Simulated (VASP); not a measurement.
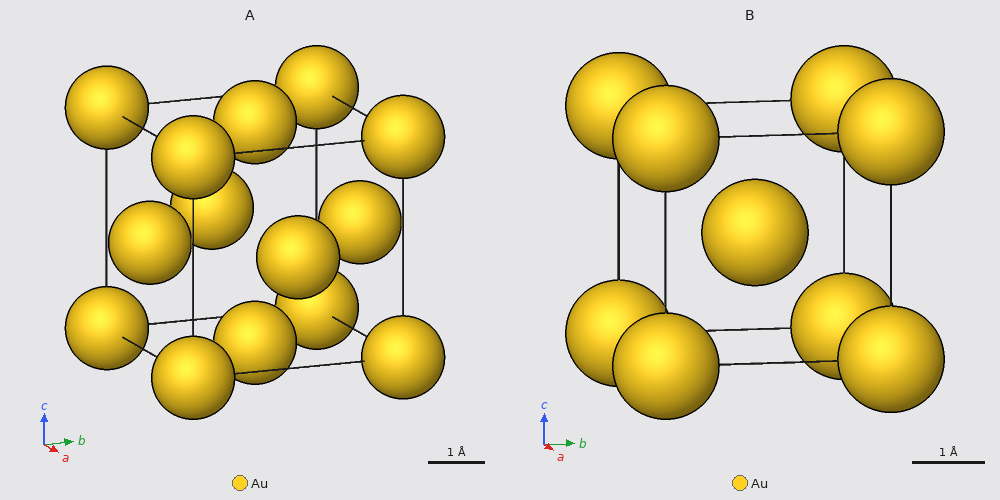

Two structures of Au, each relaxed (cell and atoms) at zero pressure; conventional cells in solid outline, small ones repeated, each panel with its own scale. Alike in all runs: VASP 6.6.1; functional PBEsol; VASP's PAW PBE potentials, release 64 (Au); cutoff 300 eV; occupations gaussian, width 0.1 eV; no spin polarisation; no spin-orbit coupling.

Question: Name the structure in each panel.

Answer: A: face-centred cubic (Cu type), Fm-3m; B: body-centred cubic (W type), Im-3m.

Question: Rank them by energy, lowest first.

Answer: A, then B (+21 meV/atom), static energies at zero smearing.

Question: Collect the results in a table.

Answer:
| panel | space group | E − E(lowest) (meV/atom) | volume (Å³/atom) |
| --- | --- | --- | --- |
| A | Fm-3m | 0 | 16.9 |
| B | Im-3m | 21 | 16.9 |

The starts are database entries or structure types tried for this composition, and the most stable form need not be among them. Approximate functionals can misorder forms that lie within a few tens of meV/atom, as they do the rutile and anatase forms of TiO₂.

Caveat: spin-orbit coupling is left out, which matters for Au, if less for volumes and forces than for levels.

Timing: of two timed runs behind this (PBEsol cell relaxation), the shorter took 9.2 s of wall time and the longer 14 s, on one MPI rank of Intel Xeon 6975P-C (Granite Rapids). Launch command: `mpirun -np 1 vasp_std > vasp.out`. The hosts were shared, so the times are rough.
